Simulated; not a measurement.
System: Ga.

The calculation's input:

```
crystal:
  lattice:
    - [2.21602333, -3.79899184, 0.0]
    - [2.21602333, 3.79899184, 0.0]
    - [0.0, 0.0, 4.55550353]
  atoms:
    - { symbol: Ga, position: [0.65569572, 0.34430428, 0.41540139] }
    - { symbol: Ga, position: [0.84430428, 0.15569572, 0.91540139] }
    - { symbol: Ga, position: [0.34430428, 0.65569572, 0.58459861] }
    - { symbol: Ga, position: [0.15569572, 0.84430428, 0.08459861] }
basis:
  ecutwfc: 420
kpoints:
  mp_grid: { grid: [12, 12, 10] }
hamiltonian:
  xc: pbesol
scf:
  occupations: { method: gaussian, width: 0.1 }
output:
  forces: true
  stress: true
  eigenvalues: true
  write_density: true
  write_potential: true
  elf: true
  volumetric_format: npy
relax:
  adjacent_minimum: "off"
  f_tol: 0.005
  max_steps: 80
  cell: { stress_tol: 0.05 }
```

Command:

```sh
dft run input.yaml --threads 8 --pin off --max-ram 28672MiB --backend cpu --events-out ev --progress --plain --runs-dir out
```

Below, planes, directions and counts refer to the conventional cell (a = 4.47 Å, b = 7.59 Å, c = 4.49 Å, α = 90.00°, β = 90.00°, γ = 90.00°).

The fields are those of the run's last geometry, not of the input's.

Space group Cmce; a cell that goes back to a database of computed crystals (as listed there, or changed since), not necessarily the ambient phase.

These are results of an electronic-structure code, DFT PBEsol, scalar-relativistic, plane waves, PAW, not measurements.

What will maps of the valence pseudo-density and electron localisation function show?

Answer. Ga–Ga (2.69 Å): the density is about 0.26 e/Å³ at the midpoint; the ELF is about 0.45 at the midpoint.

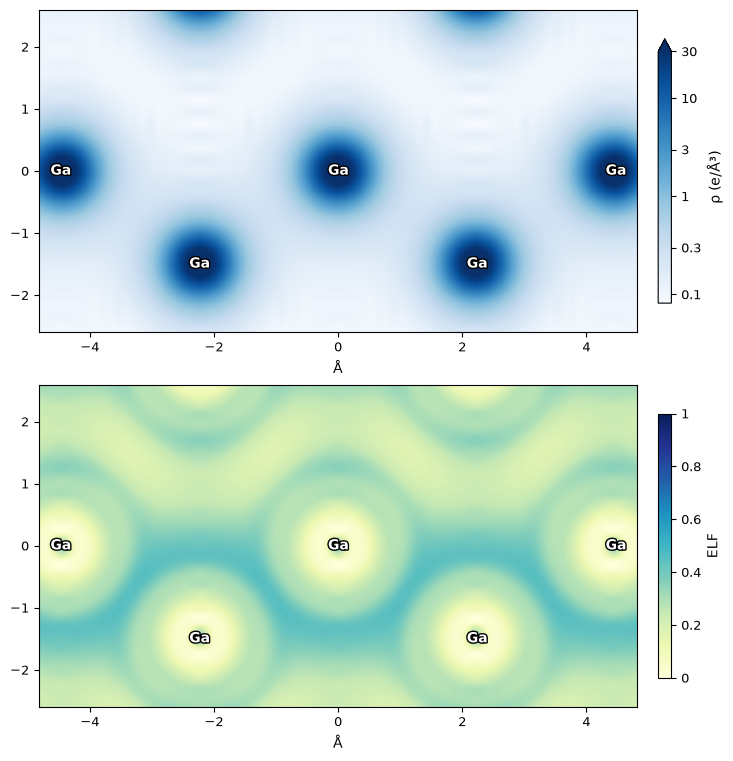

Computed valence pseudo-density and electron localisation function on the (010) plane of the conventional cell, in this order. 

Core electrons are frozen (PAW), and the valence fields are smoothed inside the atomic spheres.
